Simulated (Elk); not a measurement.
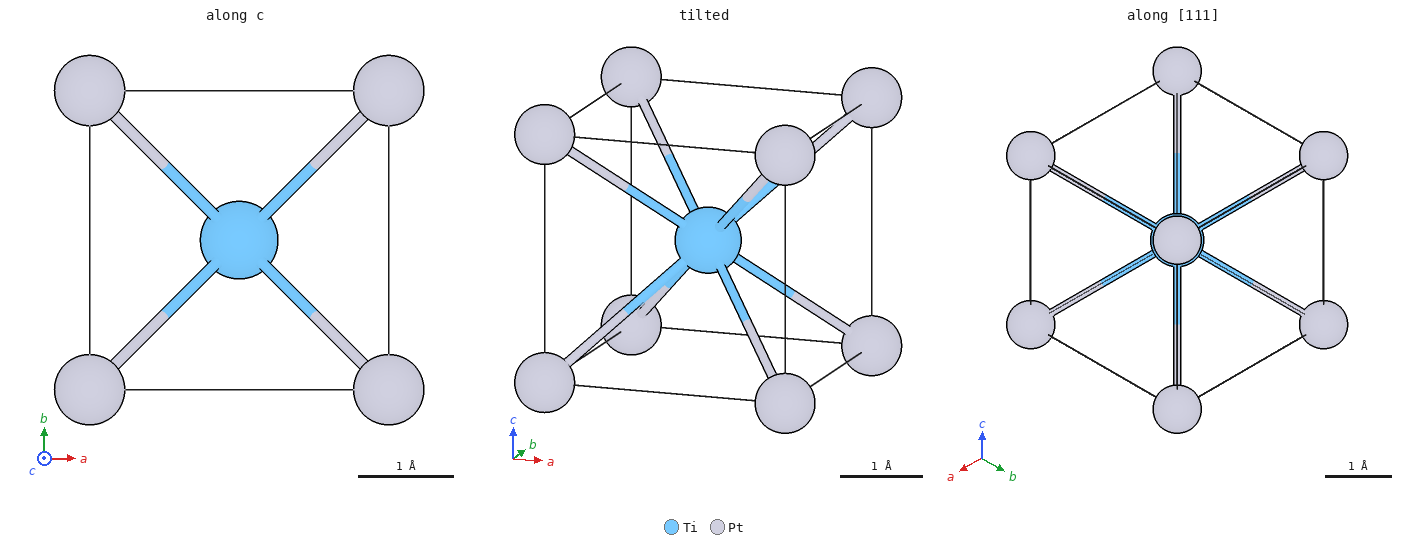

A ball-and-stick rendering, viewed along the c axis, slightly off an axis and along [111]. Atoms at the boundary of the conventional unit cell (the box) are drawn once for each face, edge or corner they touch.

Read off the composition.

TiPt. The cell holds 1 Ti, 1 Pt, counting shared atoms by their share.

State the lattice type.

Primitive cubic.

What is the name of this structure type?

Caesium chloride (CsCl, B2) type.

How far does the bonding extend?

The bonds build a three-dimensional framework.

Origin of the cell: a structure as deposited in the Crystallography Open Database. The cell was then strained or its atoms displaced on purpose. Elk was used for an electronic-structure calculation on it.

Run time: the Elk run behind this (2 atoms in its input) took 27 s of wall time on one thread (processor not recorded). Command: `OMP_NUM_THREADS=1 elk`.
